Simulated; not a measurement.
# TiAl: 6 runs along one coordinate

System: TiAl (P1, 2 atoms in the cell).
Method: DFT r2SCAN, scalar-relativistic, plane waves, PAW, no spin polarisation.

The 6 runs differ only in the geometry, by a shift of atoms along one path in a fixed cell. The shift s is measured from run 4: Ti1 moves along the Cartesian direction (0.58, 0.58, 0.58). The structure derives from a Materials Project entry.

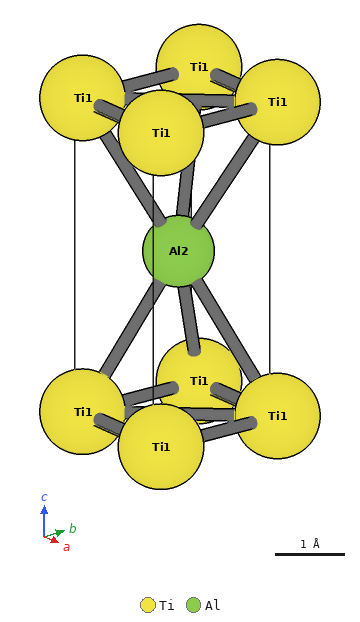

Figure 1. The structure of run 4 (ball-and-stick view of the cell of the calculation, seen slightly off an axis; atoms are numbered from 1 in the order of the input). An atom can appear more than once, as a periodic image.

## Input of run 4
```yaml
crystal:
  lattice:
    - [2.8672622327, 0.0, 0.0]
    - [-1.4336311163, 2.4831219328, 0.0]
    - [0.0, 0.0, 4.678083]
  atoms:
    - { symbol: Ti, position: [0.047642151, 0.0348764751, 0.0185123993] }
    - { symbol: Al, position: [0.3333333333, 0.6666666667, 0.5] }
basis:
  ecutwfc: 500
kpoints:
  mp_grid: { grid: [18, 18, 10] }
hamiltonian:
  xc: r2scan
scf:
  occupations: { method: gaussian, width: 0.15 }
output:
  forces: true
  stress: true
  eigenvalues: true
```

Command:
```bash
dft run input.yaml --threads 1 --pin off --max-ram 2560MiB --backend cpu --events-out ev --progress --plain --runs-dir out
```

Run 5 differs from it as follows:
```diff
-    - { symbol: Ti, position: [0.047642151, 0.0348764751, 0.0185123993] }
+    - { symbol: Ti, position: [0.0714632266, 0.0523147127, 0.0277685989] }
```

## Results, with one run withheld

| run | shift s of Ti1 (Å) | free energy per atom, from the lowest run given (meV) | pressure (GPa) | force along the path (eV/Å) |
| --- | --- | --- | --- | --- |
| 1 | −0.4500 | 88.95 | 0.99 | 1.332 |
| 2 | −0.3000 | 17.05 | −0.58 | 0.610 |
| 3 | −0.0750 | 0.00 | −0.97 | −0.284 |
| 4 | 0.0000 | 15.88 | −0.60 | −0.562 |
| 5 | 0.0750 | ? | ? | ? |
| 6 | 0.1500 | 79.04 | 0.85 | −1.125 |

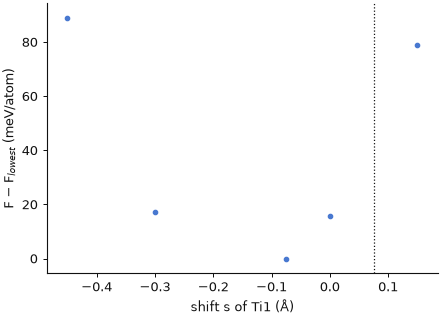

Figure 2. Free energy per atom of the runs given; the dotted line marks run 5.

What should run 5 give?

A cubic polynomial in the coordinate, fitted to the 5 runs given, misses them by at most 0.24 meV per atom. With x = s + 0.1350, it reads F = −5.6005 + 30.772 x + 989.07 x² − 194.55 x³ (meV per atom). At run 5 it gives 42.68 meV per atom, and the run itself gives 42.19. The slope of the fit gives a force −dF/ds of −0.841 eV/Å along the path (summed over the atoms that move), and the printed forces give −0.841 eV/Å. The fit has its minimum at s = −0.1505 Å.

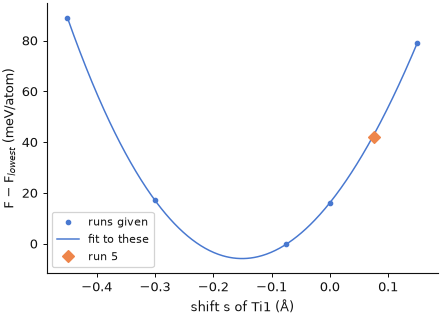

Figure 3. The fit and the withheld run.

## Output, shortened to warnings, some set-up lines, iterations and results (run 5)
```
Basis set: ecut = 500 eV, 833 PW (Γ), exchange–correlation on 96×96×144 points (64 copies of the dense FFT grid, shifted against one another)
Symmetry: 1 space group operations
k-points: 1624 of 3240 (time reversal used)
Initial density: superposition of atomic densities (neutral atoms: chi_scale 0, normalization atom), corrected by the library's trained network
[...]
SCF iter   1: F=—  HF=-3045.235619 eV  |F-HF|=—  |Δ(HF+E_count)|=         —  Δρ=1.76e-2  dr2=1.50e-1  dr2_τ=1.44e-2  ethr=1.77e-3  ⟨swp⟩=5.0  Hψ=98158  notcnv=0
SCF iter   2: F=—  HF=-3045.243643 eV  |F-HF|=—  |Δ(HF+E_count)|=   8.02e-3  Δρ=3.64e-3  dr2=3.13e-3  dr2_τ=1.79e-3  ethr=1.00e-3  ⟨swp⟩=3.0  Hψ=48690  notcnv=0  defer=202
SCF iter   3: F=—  HF=-3045.244460 eV  |F-HF|=—  |Δ(HF+E_count)|=   8.18e-4  Δρ=1.93e-3  dr2=7.45e-4  dr2_τ=1.10e-4  ethr=2.09e-5  ⟨swp⟩=2.2  Hψ=28167  notcnv=0  defer=202
SCF iter   4: F=—  HF=-3045.245017 eV  |F-HF|=—  |Δ(HF+E_count)|=   5.57e-4  Δρ=4.98e-4  dr2=2.48e-4  dr2_τ=3.44e-6  ethr=4.97e-6  ⟨swp⟩=2.9  Hψ=31030  notcnv=0  defer=202
SCF iter   5: F=—  HF=-3045.244972 eV  |F-HF|=—  |Δ(HF+E_count)|=   4.50e-5  Δρ=1.53e-4  dr2=5.86e-6  dr2_τ=7.33e-7  ethr=1.65e-6  ⟨swp⟩=2.0  Hψ=24214  notcnv=0  defer=202
SCF iter   6: F=—  HF=-3045.244975 eV  |F-HF|=—  |Δ(HF+E_count)|=   2.70e-6  Δρ=4.68e-5  dr2=1.44e-6  dr2_τ=6.68e-8  ethr=3.91e-8  ⟨swp⟩=3.0  Hψ=32534  notcnv=0  defer=202
SCF iter   7: F=-3045.244974 eV  HF=-3045.244974 eV  |F-HF|=3.62e-9  |Δ(HF+E_count)|=   2.01e-7  Δρ=1.16e-5  dr2=3.16e-8  dr2_τ=3.93e-9  ethr=6.67e-10  ⟨swp⟩=3.4  Hψ=66888  …
SCF 1 converged in 7 iterations: F = -3045.244974 eV  dr2 = 3.16e-8
SCF converged after 7 iterations
Free energy (F): -3045.244974 eV
Harris-Foulkes:  -3045.244974 eV  (|F-HF|=3.62e-9)
Internal energy: -3045.219219 eV  (E = F + TS)
E sigma→0 (E₀):  -3045.232096 eV
Entropy (-TS):   -0.025756 eV (-12.878 meV/atom)
Fermi energy:    10.416549 eV
--- Per-component energies (eV) ---
  E_band       = -184.001509
  E_kinetic    = 295.911181
  E_local      = -1156.099004  (includes V_loc(G=0)·N_el)
  E_nonlocal   = 17.245783
  E_hartree    = 498.235109
  E_xc         = -129.824142
  E_vxc        = -164.179897  (∫ρ·V_xc dr)
  E_paw        = -1530.030414  (= ΣΔE_a)
  E_vpaw       = -183.691687  (= ΣTr[D̂ρ^β])
  E_aug_tail   = 0.000093  (compensation charges beyond the density's cutoff)
  E_vtau       = 10.339515  (kinetic-family band-sum trace: ∫τ·v_τ [+ j·A + Jᵃ·Aᵃ] dr)
  E_ewald      = -1040.344258
  E_core_change = -0.313565  (= ΣΔE_core)
  E_smearing   = -0.025756  (= −TS)
  E_closure    = 0.000000  (closes the sum)
  Σ components = -3045.244974   (vs F -3045.244974, Δ=0.00e0)
--- Forces (eV/Å), atoms counted from 1 ---
  atom   1  Ti    -0.18880747    -0.28260770    -0.98578637
  atom   2  Al     0.18883335     0.28261708     0.98582304
  max |Σ_I F_I| component: 3.67e-5 eV/Å
--- Stress (GPa, compression-positive) ---
       -2.175660      -2.368260       0.452976
       -2.368260       2.220271       0.704013
        0.452974       0.704011      -0.014840
  P = ⅓ Tr σ = 0.0099 GPa (0.099 kbar)
```

Run times: 6 timed runs behind this (r2SCAN single point; inputs of 2 atoms) took 52 to 55 s of wall time each (median 54 s), on one thread of Intel Xeon 6975P-C (Granite Rapids). The hosts were shared, and the program was a development build.
